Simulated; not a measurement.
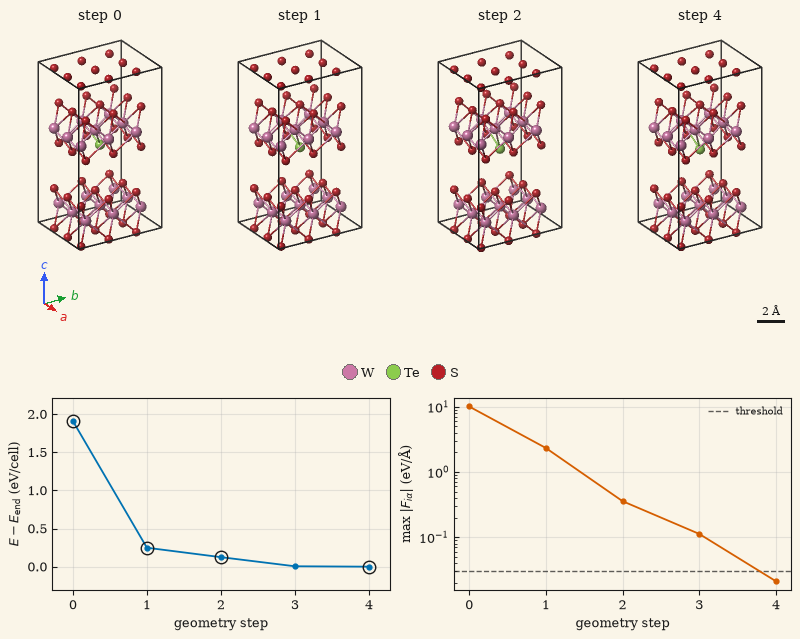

Frames of a relaxation of a defect cell of composition TeW18S35, marked on the history of the run. Style: ball-and-stick. Shown: the cell of the calculation (origin shifted), slightly off an axis.

These are results of an electronic-structure code, DFT, PBE, plane-wave PAW, default files, scalar-relativistic, not measurements. Settings: plane-wave cutoff 420 eV; k-point mesh 3 × 3 × 2; occupations fermi dirac; smearing width 0.01 eV; no spin polarisation; atoms relaxed in a fixed cell; force threshold 0.03 eV/Å; at most 40 steps.

**What happens along the run?**

After 4 geometry steps the energy has fallen by 1.909 eV per cell of the calculation. The largest force component goes from 10 to 0.021 eV/Å. The atom that moves furthest is the Te atom (0.36 Å along −c). Largest moves by element: Te 0.36 Å, S 0.06 Å, W 0.06 Å. The cell stays as it was. Among the contacts that change: S–Te 3.125 → 3.472 Å, Te–W 2.411 → 2.708 Å, W–W 3.180 → 3.244 Å, W–W 3.180 → 3.148 Å. Among the angles between lasting bonds that change: W–Te–W 82.5° → 73.6°, Te–W–S 82.5° → 78.0°, Te–W–S 80.8° → 85.2°. Cost: 6 min on 4 threads of Arm Neoverse V1 (shared host), peak memory 6.3 GiB. From step 0 to 1: the Te atom moves most (0.19 Å), energy −1.661 eV per cell of the calculation. From step 1 to 2: an S atom moves most (0.14 Å), energy −0.124 eV per cell of the calculation. From step 2 to 4: an S atom moves most (0.11 Å), energy −0.125 eV per cell of the calculation.
